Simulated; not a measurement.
Given this structure:

```
CELL_PARAMETERS angstrom
3.89700 0.00000 0.00000
0.00000 3.89700 0.00000
0.00000 0.00000 3.21100
ATOMIC_POSITIONS crystal
Ca 0.50000 0.50000 0.50000
Cu 0.00000 0.00000 0.00000
O 0.00000 0.50000 0.00000
O 0.50000 0.00000 0.00000
```

Q: Summarise the structure in words.

A: The material is CaCuO$_{2}$. The structure has P4/mmm (No. 123) symmetry and a primitive tetragonal lattice. In the cell are 1 Ca, 1 Cu, 2 O, which makes 1 formula unit. Ca is linked to eight O in a distorted cubic arrangement at 2.52 Å. Cu is linked to four O in a square planar arrangement at 1.95 Å. The coordination shell of O holds four Ca and two Cu in a distorted octahedral arrangement (2.52 Å to Ca, 1.95 Å to Cu). With all bonds counted the structure is a three-dimensional framework. Leaving out the bonds to Ca, what remains is CuO2 layers parallel to (001).

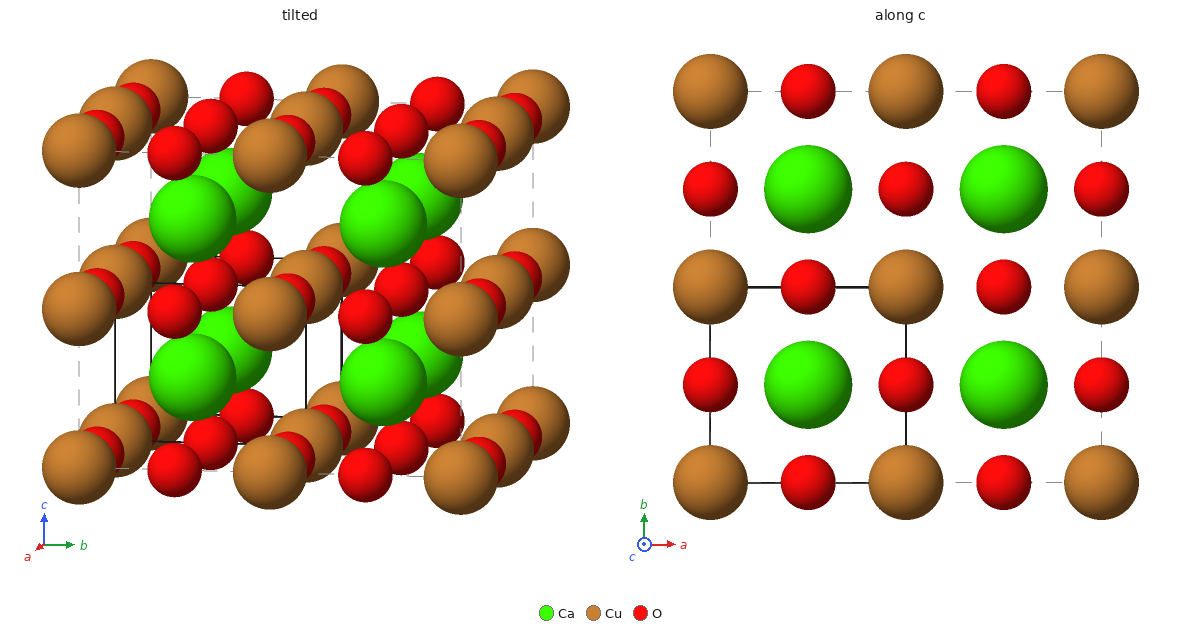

Drawn in the spheres-only manner and seen slightly off an axis and along the c axis. A block of 2×2×2 cells is shown, with one conventional unit cell in solid outline. Colours: calcium green, copper orange, oxygen red.

Starting structure: an entry, possibly a prediction, of the Crystallography Open Database. An electronic-structure calculation with the program was run on it.

The run behind this (4 atoms in its input) took 5.8 s (wall time) on 2 threads (processor not recorded). The program was a development build.
